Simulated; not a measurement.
**Al15CuP16 (cell charge +1, with a compensating background) (cell with a defect): density, localisation and related maps**

Input file:

```
crystal:
  lattice:
    - [5.5073398859, 5.5073398859, 5.5073398859]
    - [-5.5073398859, 5.5073398859, -5.5073398859]
    - [-5.5073398859, -5.5073398859, 5.5073398859]
  atoms:
    - { symbol: Cu, position: [0.5, 0.75, 0.75], spin: 3.0 }
    - { symbol: Al, position: [0.5, 0.5021381041, 0.0007096359] }
    - { symbol: Al, position: [0.7507096359, 0.5021381041, 0.75] }
    - { symbol: Al, position: [0.5, 0.25, 0.25] }
    - { symbol: Al, position: [0.7478618959, 0.2485715317, -0.0021381041] }
    - { symbol: Al, position: [0.0, 0.25, 0.75] }
    - { symbol: Al, position: [0.5, 0.0007096359, 0.5021381041] }
    - { symbol: Al, position: [0.7478618959, -0.0021381041, 0.2485715317] }
    - { symbol: Al, position: [-0.0014284683, -0.0021381041, -0.0021381041] }
    - { symbol: Al, position: [0.2521381041, 0.0007096359, 0.75] }
    - { symbol: Al, position: [0.7507096359, 0.75, 0.5021381041] }
    - { symbol: Al, position: [0.0, 0.75, 0.25] }
    - { symbol: Al, position: [0.2521381041, 0.75, 0.0007096359] }
    - { symbol: Al, position: [0.0014284683, 0.4992903641, 0.4992903641] }
    - { symbol: Al, position: [0.2492903641, 0.4992903641, 0.2514284683] }
    - { symbol: Al, position: [0.2492903641, 0.2514284683, 0.4992903641] }
    - { symbol: P, position: [0.7447860056, -0.0052139944, -0.0052139944] }
    - { symbol: P, position: [0.7497653914, 0.75, 0.2504193617] }
    - { symbol: P, position: [0.0004193617, 0.75, -0.0002346086] }
    - { symbol: P, position: [0.7506539703, 0.5002346086, 0.5002346086] }
    - { symbol: P, position: [-0.0004193617, 0.4993460297, 0.2495806383] }
    - { symbol: P, position: [0.2502346086, 0.5002346086, 0.0006539703] }
    - { symbol: P, position: [0.7497653914, 0.2504193617, 0.75] }
    - { symbol: P, position: [-0.0004193617, 0.2495806383, 0.4993460297] }
    - { symbol: P, position: [0.2493460297, 0.2495806383, 0.2495806383] }
    - { symbol: P, position: [0.5, 0.2504193617, -0.0002346086] }
    - { symbol: P, position: [0.0004193617, -0.0002346086, 0.75] }
    - { symbol: P, position: [0.2502346086, 0.0006539703, 0.5002346086] }
    - { symbol: P, position: [0.5, -0.0002346086, 0.2504193617] }
    - { symbol: P, position: [0.2552139944, 0.75, 0.75] }
    - { symbol: P, position: [0.5, 0.75, 0.5052139944] }
    - { symbol: P, position: [0.5, 0.5052139944, 0.75] }
  host:
    lattice:
      - [0.0, 2.7536699429, 2.7536699429]
      - [2.7536699429, 0.0, 2.7536699429]
      - [2.7536699429, 2.7536699429, 0.0]
    atoms:
      - { symbol: Al, position: [0.0, 0.0, 0.0] }
      - { symbol: P, position: [0.75, 0.75, 0.75] }
total_charge: 1
basis:
  ecutwfc: 420
  xc_grid: 2
kpoints:
  mp_grid: { grid: [2, 2, 2], shift: [0.5, 0.5, 0.5] }
hamiltonian:
  xc: pbe
scf:
  occupations: { method: gaussian, width: 0.01 }
output:
  forces: true
  stress: false
  eigenvalues: true
  populations: true
  charged_corrections:
    defect_position: [0.5, 0.75, 0.75]
    epsilon: [[10.3826, 0.0, 0.0], [0.0, 10.3826, 0.0], [0.0, 0.0, 10.3826]]
  write_density: true
  write_potential: true
  elf: true
  volumetric_format: npy
magnetization:
  spin_polarized: true
relax:
  adjacent_minimum: "off"
  f_tol: 0.025
  max_steps: 45
```

Launched as:

```sh
dft run input.yaml --threads 4 --pin off --max-ram 6144MiB --backend cpu --events-out ev --progress --plain --runs-dir out
```

The fields are those of the relaxed geometry.

Spin-polarised.

Theory: DFT PBE, scalar-relativistic, plane waves, PAW.

The density is the valence pseudo-density of a PAW calculation; it isn't the true density close to the nuclei.

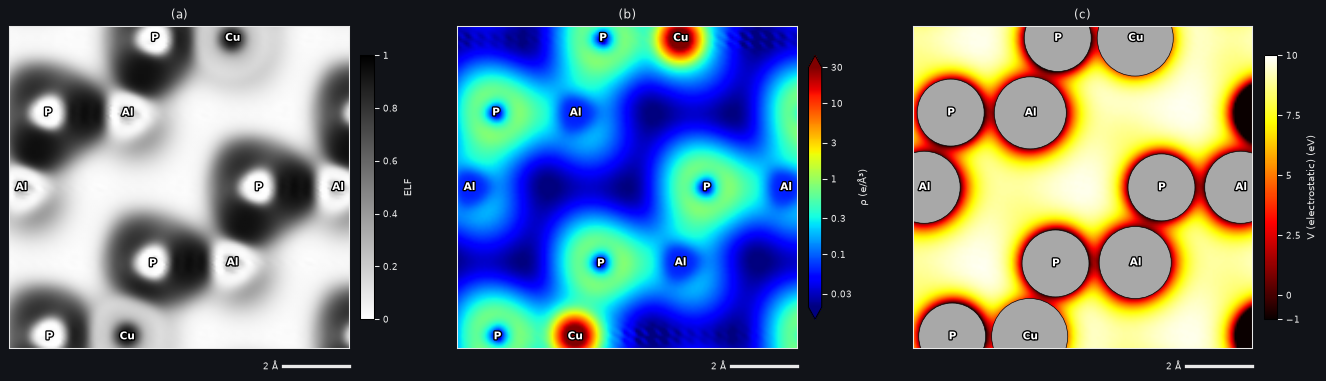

Figure 1. (a) electron localisation function; (b) valence pseudo-density; (c) electrostatic potential energy of an electron on the (11̄0) plane of the calculation cell. Grey discs cover the atomic cores in the potential map.

> Interpret the plot.

- Atoms in the plane: Cu, Al and P.
- Cu–P (2.34 Å): ρ at the midpoint is about 0.5 e/Å³; the ELF peaks at about 0.85 in the valence shell of P, 0.8 Å from its nucleus, and is about 0.55 at the midpoint.
- Al–P (2.39 Å): ρ at the midpoint is about 0.5 e/Å³; the ELF peaks at about 0.95 between the atoms, as expected for a covalent bond.
- Between the atoms the lowest density in this plane is 0.007 e/Å³.
- The features right at Cu lie inside the PAW spheres, where the map follows smoothed inner orbitals and isn't to be read closely.
- Outside the cores the potential energy rises away from the atoms and is highest about 2.2 Å from the nearest atoms; its zero is arbitrary.

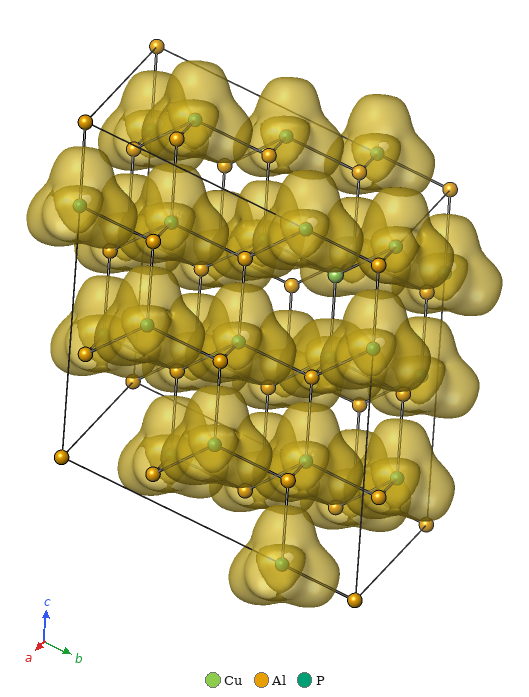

Figure 2. Isosurface of the electron localisation function at 0.7 (yellow), seen at an oblique angle. Core shells and regions of very low density are left out. Sticks mark near contacts.

> What do the ELF domains correspond to?

At this value the surface marks out 16 regions on P in which the atom's valence shell and bonds are merged, counted in one cell of 32 atoms. Regions shared between cells count once. Along the contacts the grid gives the following. Al–P (2.38 Å): the ELF peaks at about 0.95 between the atoms, as expected for a shared electron pair.

Cost: the PBE relaxation behind this (32 atoms in its input) needed 26 s of wall time on 4 threads of Intel Xeon Platinum 8488C (Sapphire Rapids), with a peak memory of 1.7 GiB. The machine was shared, and the program was a development build.
